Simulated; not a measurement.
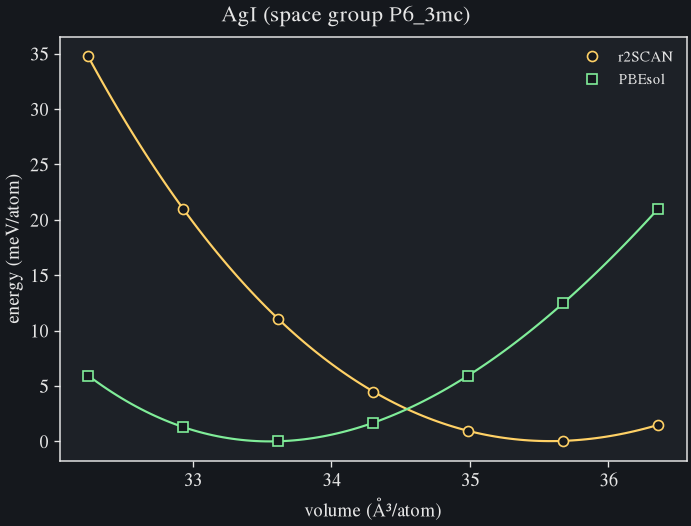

Plotted: energy against volume, with one curve for each functional, for AgI (space group P6_3mc).

Computed with an electronic-structure code: plane-wave DFT, no spin polarisation; energies at scaled volumes of the given cell, shape and fractions fixed, counted from the fit's minimum, third-order Birch-Murnaghan fit. All runs: no spin polarisation.

- k mesh: 7×7×4
- occupations: Fermi–Dirac
- smearing width: 0.05 eV
- potentials: built-in PAW

Settings that differ: r2SCAN: density cutoff 2000 eV, wave cutoff 500 eV; PBEsol: density cutoff 1680 eV, wave cutoff 420 eV.

Tabulate the plotted points.

r2SCAN:
| volume (Å³/atom) | energy (meV/atom) |
| --- | --- |
| 32.24 | 34.78 |
| 32.93 | 21.00 |
| 33.62 | 11.05 |
| 34.30 | 4.49 |
| 34.99 | 0.93 |
| 35.67 | 0.02 |
| 36.36 | 1.47 |

PBEsol:
| volume (Å³/atom) | energy (meV/atom) |
| --- | --- |
| 32.24 | 5.94 |
| 32.93 | 1.29 |
| 33.62 | 0.01 |
| 34.30 | 1.68 |
| 34.99 | 5.94 |
| 35.67 | 12.47 |
| 36.36 | 20.99 |

Caveats: the atomic fractions, and in a volume scan the shape, are frozen while scaling, which makes layered, chain and framework solids too stiff.

Wall-clock times with 4 atoms in the input: PBEsol single point (7 runs), 5.5 to 9 s each; r2SCAN single point (7 runs), 11 to 20 s each; PBEsol equation of state, 50 s; r2SCAN equation of state, 1.8 min. They ran on 2 threads of Intel Xeon at 2.7 GHz. The times give a sense of scale, and aren't a controlled comparison. The hosts were shared with other jobs. The program was a development build.
